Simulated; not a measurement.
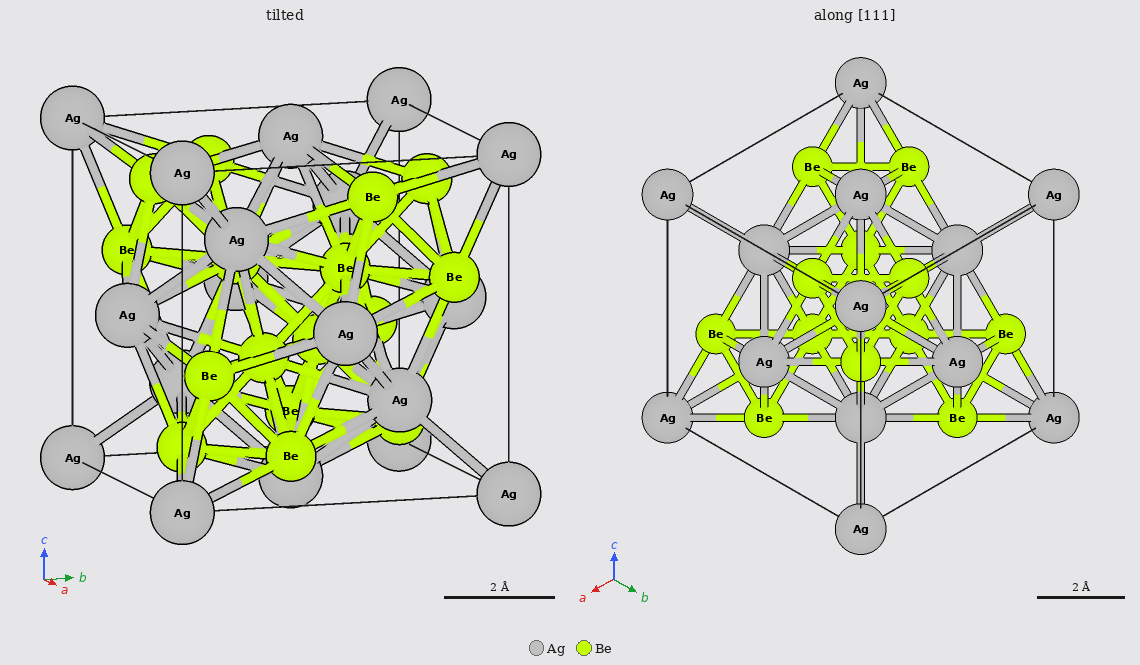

Ball-and-stick drawing of the structure, looking slightly off an axis and along [111]. The outline marks the conventional unit cell. Cell: a = 6.306 Å, b = 6.306 Å, c = 6.306 Å, α = 90.00°, β = 90.00°, γ = 90.00°.

Summary of the structure:

- The stoichiometry is Be$_{2}$Ag.
- It is face-centred cubic, space group Fd-3m (No. 227).
- It belongs to the family called cubic Laves phase (C15, MgCu₂ type).
- Counting shared atoms by their share gives 16 Be, 8 Ag, or 24 atoms.
- The Ag atoms are each bonded to twelve Be and four Ag (about 2.6 Å to Be, 2.7 Å to Ag). Each Be atom has six Ag and six Be (about 2.6 Å to Ag, 2.2 Å to Be) around it.
- The bonds build a three-dimensional framework.

Note that this is a structure as deposited in the Crystallography Open Database, scaled to 100.9 % of the listed volume, and that it hasn't been relaxed. A calculation with the program used it as input.

At this level of theory the cell isn't at rest (compressed, at 5 GPa), so its distances can differ from those at equilibrium, the more so the softer the solid.

Cost: the run behind this (6 atoms in its input) needed 60 s (wall time) on 2 threads (processor not recorded). The program was a development build.
